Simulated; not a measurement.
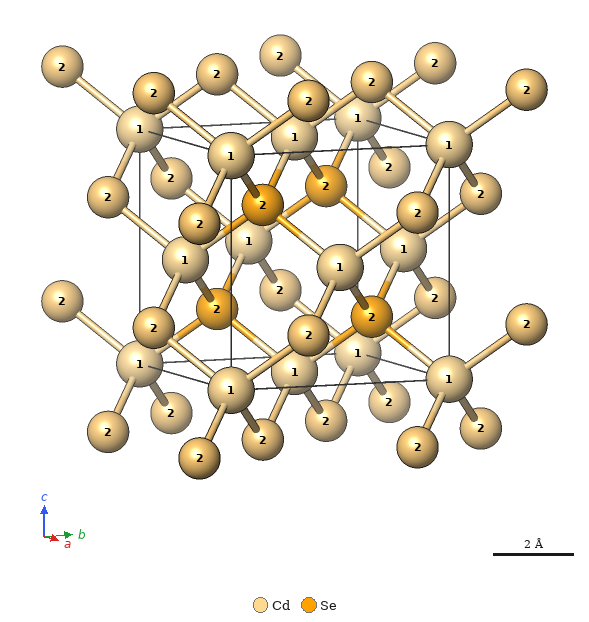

Fig. 1: The structure (ball-and-stick view of the cell 4 times as large as that of the calculation, set on its symmetry axes, seen slightly off an axis; neighbours outside the cell are drawn fainter; atoms are numbered from 1 in the order of the input).

Run report: CdSe, single-point calculation

CdSe (F-43m, 2 atoms in the cell), computed with DFT PBE, scalar-relativistic, plane waves, PAW, no spin polarisation.

The structure derives from a Materials Project entry. It belongs to a series of runs on one base structure; here: volume × 0.88. Figures and captions count atoms from 1; the log counts them from 0 in places.

## Output
```
Engine: dft, aarch64-unknown-linux-gnu
Pseudopotentials: kind: paw
Pseudopotential: Cd, paw, valence charge 20, recommended cutoff 420 eV (normal), Cd.paw
Pseudopotential: Se, paw, valence charge 16, recommended cutoff 420 eV (normal), Se.paw
Functional definition: PBE
  parameter kappa = 0.804
  parameter beta = 0.06672455060314922
  exchange = pbe_x(kappa = kappa, mu = beta*pi^2/3)
  correlation = pbe_c(beta = beta)
Crystal: 2 atoms, lattice volume = 52.352 Å³
Basis set: ecut = 420 eV, 965 PW (Γ), exchange–correlation on 60×60×60 points (8 copies of the dense FFT grid, shifted against one another)
Bands: 22, of which v1, the nominal top of the filled ones, is band 18 counted from 1 (17 counted from 0)
Symmetry: 24 space group operations
Space group: F-43m (ITA 216), of the structure as read, at distance tolerance 3.7e-5 Å
k-points: 47 of 1000 (time reversal used)
Non-local potential: Cd, projectors of the file, l = 0: 3, l = 1: 2, l = 2: 2, l = 3: 1
Non-local potential: Se, projectors of the file, l = 0: 2, l = 1: 2, l = 2: 3, l = 3: 1
PAW form: soft (Blöchl's): semilocal exchange-correlation on the pseudo side does not see the compensation charge
PAW one-centre angular grid: Cd, 590 points (default); XC on 64 Gauss nodes
PAW one-centre angular grid: Se, 590 points (default); XC on 64 Gauss nodes
Initial density: superposition of atomic densities (neutral atoms: chi_scale 0, normalization atom), corrected by the library's trained network
Initial wavefunctions: pseudopotential atomic-orbital guess
Functional: x = pbe(κ = 0.804, μ = 0.2195149727645171), c = pbe(β = 0.06672455060314922)
SCF iter   1: F=—  HF=-13724.644810 eV  |F-HF|=—  |Δ(HF+E_count)|=         —  Δρ=8.46e-4  dr2=6.89e-4  ethr=1.77e-3  ⟨swp⟩=5.9  Hψ=4501  notcnv=0
preconditioner: auto → none  [insulator: Δε(μ)=0.747 eV  Ē_g=12.484 eV  σ=0.020 eV  W_gap=1.00  n_scr=14 (ndim 8)  ℏωp=21.8 eV  f_vac=0.185  D(μ)=0.00/eV (n_scr^D=0)  ε∞_Penn≈4.0]
SCF iter   2: F=—  HF=-13724.645501 eV  |F-HF|=—  |Δ(HF+E_count)|=   6.91e-4  Δρ=3.42e-4  dr2=4.62e-5  ethr=1.91e-6  ⟨swp⟩=2.1  Hψ=2092  notcnv=0
SCF iter   3: F=—  HF=-13724.645530 eV  |F-HF|=—  |Δ(HF+E_count)|=   2.90e-5  Δρ=1.48e-4  dr2=9.45e-6  ethr=1.28e-7  ⟨swp⟩=2.0  Hψ=1873  notcnv=0
SCF iter   4: F=—  HF=-13724.645543 eV  |F-HF|=—  |Δ(HF+E_count)|=   1.25e-5  Δρ=5.48e-5  dr2=1.07e-6  ethr=2.63e-8  ⟨swp⟩=2.0  Hψ=1446  notcnv=0
iter 5 did not close the SCF: its close was put off for the readings that it lacked (scf_convergence_deferred on its scf_iter line)
SCF iter   5: F=-13724.645546 eV  HF=-13724.645546 eV  |F-HF|=2.32e-8  |Δ(HF+E_count)|=   3.45e-6  Δρ=5.02e-6  dr2=1.06e-8  ethr=2.98e-9  ⟨swp⟩=2.0  Hψ=1457  notcnv=0
SCF iter   6: F=-13724.645546 eV  HF=-13724.645546 eV  |F-HF|=3.00e-9  |Δ(HF+E_count)|=   2.82e-8  Δρ=2.24e-6  dr2=1.36e-9  ethr=2.93e-11  ⟨swp⟩=5.0  Hψ=6053  notcnv=0
SCF 1 converged in 6 iterations: F = -13724.645546 eV  dr2 = 1.36e-9
  greatest PAW one-centre occupation: 1.000 electrons in one spin orbital (limit 2), on the Cd atom at site 0 (counted from 0), in its partial waves of l = 0
```

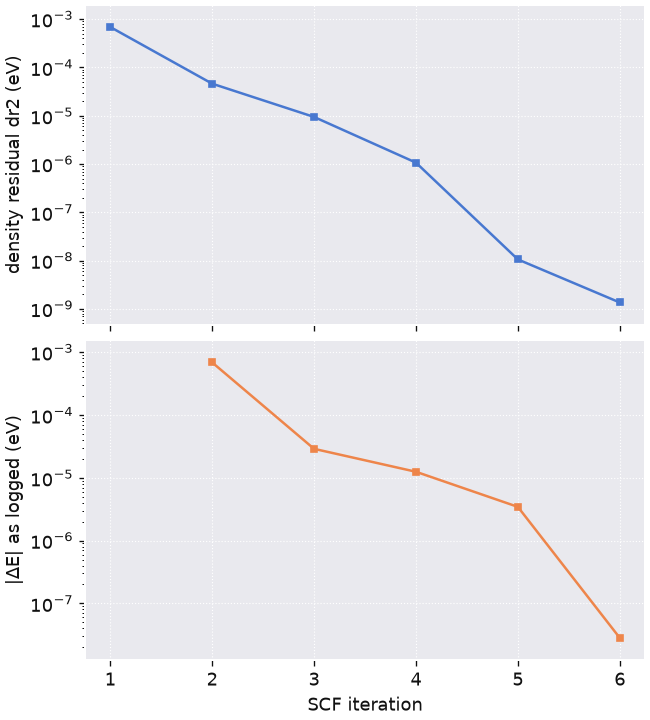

Fig. 2: Convergence of the self-consistent field: density residual dr2 and size of the energy change against the SCF iteration. The residual falls at every step.

```
SCF converged after 6 iterations
Free energy (F): -13724.645546 eV
Harris-Foulkes:  -13724.645546 eV  (|F-HF|=3.00e-9)
Internal energy: -13724.645546 eV  (E = F + TS)
E sigma→0 (E₀):  -13724.645546 eV
Fermi energy:    8.940463 eV
--- Per-component energies (eV) ---
  E_band       = -858.068890
  E_kinetic    = 625.860559
  E_local      = -6205.706935  (includes V_loc(G=0)·N_el)
  E_nonlocal   = -562.658735
  E_hartree    = 2963.023647
  E_xc         = -282.170299
  E_vxc        = -321.468188  (∫ρ·V_xc dr)
  E_paw        = -5994.124675  (= ΣΔE_a)
  E_vpaw       = -320.143463  (= ΣTr[D̂ρ^β])
  E_aug_tail   = -0.000501  (compensation charges beyond the density's cutoff)
  E_ewald      = -4268.868608
  E_smearing   = -0.000000  (= −TS)
  E_closure    = 0.000000  (closes the sum)
  Σ components = -13724.645546   (vs F -13724.645546, Δ=0.00e0)
--- Forces (eV/Å), atoms counted from 1 ---
  atom   1  Cd    -0.00000000     0.00000000    -0.00000000
  atom   2  Se     0.00000000    -0.00000000     0.00000000
  max |Σ_I F_I| component: 9.71e-17 eV/Å
--- Stress (GPa, compression-positive) ---
        7.681677       0.000000      -0.000000
        0.000000       7.681677       0.000000
       -0.000000       0.000000       7.681677
  P = ⅓ Tr σ = 7.6817 GPa (76.817 kbar)
--- Band table (eV; the first three rows and the last of 47) ---
  k-point 0: bands = ["-93.2265", "-54.2981", "-54.2981", "-54.2981", "-38.2545", "-38.2545", "-38.2545", "-38.2499", "-38.2499", "-4.4634", "0.3622", "0.3622", "0.3622", "0.8213", "0.8213", "8.5629", "8.5629", "8.5629", "9.3175", "14.4994", "14.4994", "14.4994"]
  k-point 1: bands = ["-93.2265", "-54.2982", "-54.2981", "-54.2981", "-38.2545", "-38.2545", "-38.2545", "-38.2499", "-38.2499", "-4.4222", "0.3759", "0.3759", "0.3942", "0.8203", "0.8203", "7.6209", "8.4676", "8.4676", "10.0964", "14.3492", "14.6493", "14.6493"]
  k-point 2: bands = ["-93.2265", "-54.2983", "-54.2981", "-54.2981", "-38.2545", "-38.2545", "-38.2545", "-38.2499", "-38.2499", "-4.3130", "0.4097", "0.4097", "0.5037", "0.8206", "0.8206", "6.3405", "8.2353", "8.2353", "10.8138", "14.3812", "14.9522", "14.9522"]
  k-point 46: bands = ["-93.2265", "-54.2985", "-54.2984", "-54.2983", "-38.2546", "-38.2545", "-38.2544", "-38.2499", "-38.2498", "-3.8844", "0.5790", "0.6077", "0.7612", "0.8379", "1.3968", "4.2199", "6.0672", "6.0956", "13.3348", "13.6902", "15.6991", "16.3994"]
```

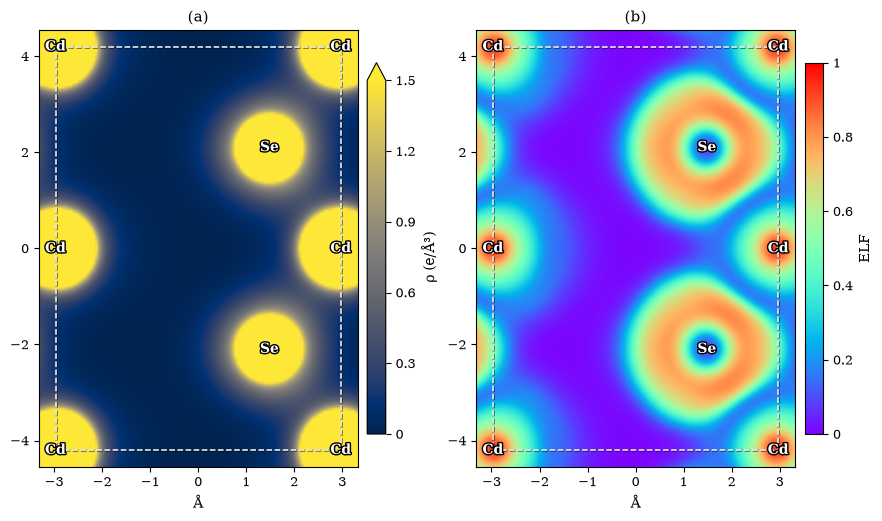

Fig. 3: (a) valence electron density; (b) ELF on the (101) plane of the conventional cell. The plane passes through Cd and Se nuclei. Cd–Se (2.57 Å): the density is about 0.43 e/Å³ at the midpoint; the ELF is about 0.40 at the midpoint. Away from the nuclei the density in this plane falls to 0.01 e/Å³ at its lowest. The strong features right at Cd lie inside the PAW spheres (semicore, d or f shells) and say nothing about bonding. The plotted fields are those of the smooth pseudo-waves, so they aren't physical inside the PAW spheres.

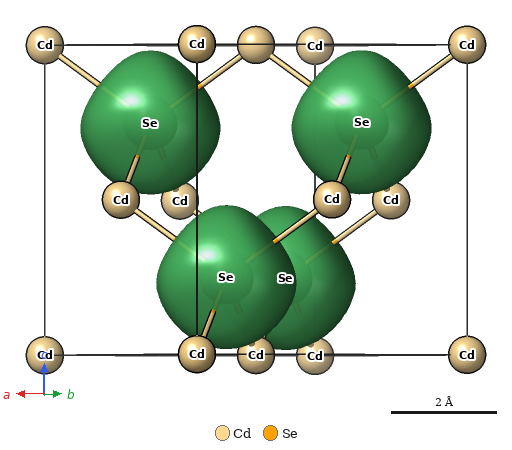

Fig. 4: Isosurface of the electron localisation function at 0.6 (green), seen at an oblique angle. Core shells and regions of very low density are left out. Sticks mark near contacts. The outline is the cell set on symmetry axes. Profiles from the grid: Cd–Se (2.57 Å): the ELF is about 0.40 at the midpoint.

The run was set up as follows.

## Input
```yaml
crystal:
  lattice:
    - [0.0, 2.9691611179, 2.9691611179]
    - [2.9691611179, 0.0, 2.9691611179]
    - [2.9691611179, 2.9691611179, 0.0]
  atoms:
    - { symbol: Cd, position: [0.0, 0.0, 0.0] }
    - { symbol: Se, position: [0.75, 0.75, 0.75] }
basis:
  ecutwfc: 420
kpoints:
  mp_grid: { grid: [10, 10, 10] }
hamiltonian:
  xc: pbe
scf:
  occupations: { method: gaussian, width: 0.02 }
output:
  forces: true
  stress: true
  eigenvalues: true
  write_density: true
  write_potential: true
  elf: true
  volumetric_format: npy
```

Run as:
```bash
dft run input.yaml --threads 1 --pin off --max-ram 2560MiB --backend cpu --events-out ev --progress --plain --runs-dir out
```

## Key numbers

- outcome: converged
- space group (tolerance 0.01 Å): F-43m (216)
- electrons treated: 36
- free energy: −13724.6455 eV
- Fermi energy: 8.940 eV
- gap on the k-point mesh: 0.75 eV
- pressure: 7.68 GPa
- largest force (length of the vector): under 0.001 eV/Å
- hardware: 1 thread of Arm Neoverse V2, 24 GiB of memory available, shared host
- wall time: 4.4 s
- peak memory: 0.36 GiB

The cell is under a pressure of 7.7 GPa at this level, so it is not at its volume of zero pressure.
